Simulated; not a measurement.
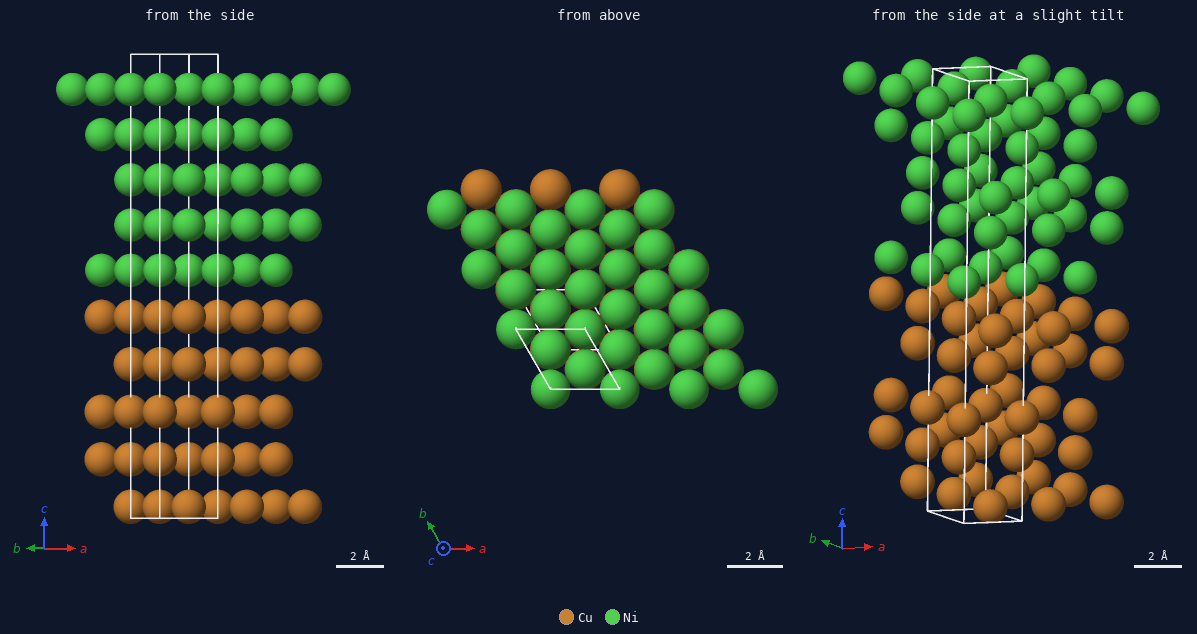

A spheres-only picture of a periodic stack of two materials, seen from the side, from above and from the side at a slight tilt; the box is the simulation cell in a reduced setting, and 3×3 cells are drawn in the plane (a layer on the cell's face shows at both ends).

> Describe the two parts of the stack.

Cu (1 1 1) (Fm-3m, 5 atoms) and Ni (1 1 1) (Fm-3m, 5 atoms).

> Give the in-plane cell and the period of the stack.

The in-plane vectors are 2.52 and 2.52 Å long, those of Cu, to which Ni is strained; the stack repeats after 20.1 Å.

The atoms and the stacking vector were relaxed with DFT PBEsol, scalar-relativistic, plane waves, PAW, the in-plane cell held. The two parents, named as they started, are listed structures, not always the stable forms, and thin layers can change their stacking on relaxation.

Timing: the PBEsol cell relaxation behind this (10 atoms in its input) needed 3.6 min (wall time) on 4 threads of Intel Xeon 6975P-C (Granite Rapids), with a peak memory of 2.4 GiB. The host was shared with other jobs. The program was a development build.
